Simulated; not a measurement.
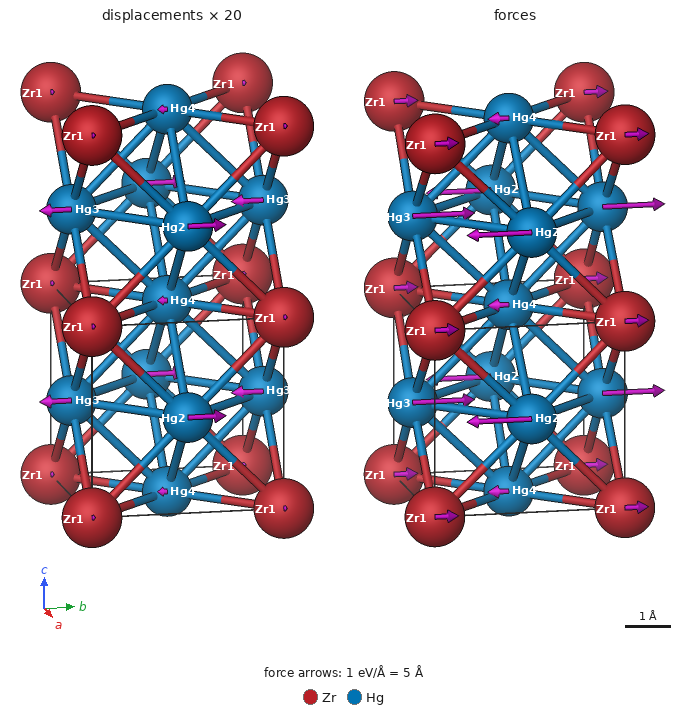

Left: solid ZrHg₃ (set up in Pm-3m) in its unrelaxed database cell, with purple arrows for the displacements applied to it (without the part that the change of the cell carries along). Right: the displaced structure with the computed forces. Besides, the cell is strained by −0.7 % roughly along a, −1.0 % along b, −2.4 % roughly along c (volume −4.0 %). A ball-and-stick model of the cell of the calculation, repeated 1 × 1 × 2 with one cell outlined, seen slightly off an axis.

The calculation used an electronic-structure code, DFT PBE, scalar-relativistic, plane waves, PAW. Set-up: plane-wave cutoff 420 eV; k-point mesh 10 × 10 × 10; occupations gaussian; smearing width 0.1 eV; no spin polarisation.

### How do the forces relate to the distortion?

The Hg atoms are displaced by up to 0.04 Å (root mean square over those that move 0.03 Å) relative to the cell: Hg2 0.04 Å along +b. No relaxation follows. Near-neighbour distances before and after: Hg–Hg 3.087 → 3.003 to 3.118 Å, Hg–Zr 3.087 → 3.007 to 3.072 Å. The space group (tolerance 0.01 Å) goes from Pm-3m (No. 221) to P2 (No. 3). It costs 43.7 meV per atom. Pressure: 5.4 GPa before, 10.6 GPa after. The principal stresses (compression positive) are 10.9 GPa along [1 0 −1], 10.6 GPa along b, 10.3 GPa along [1 0 1]. The largest force is 0.3 eV/Å, on Hg2, along −b. The forces mostly point back along the displacements (cosine −0.85).

Time and hardware: of two timed runs behind this (PBE single point; inputs of 4 atoms), the shorter needed 16 s of wall time and the longer 98 s, on one thread (processor not recorded). The program was a development build.
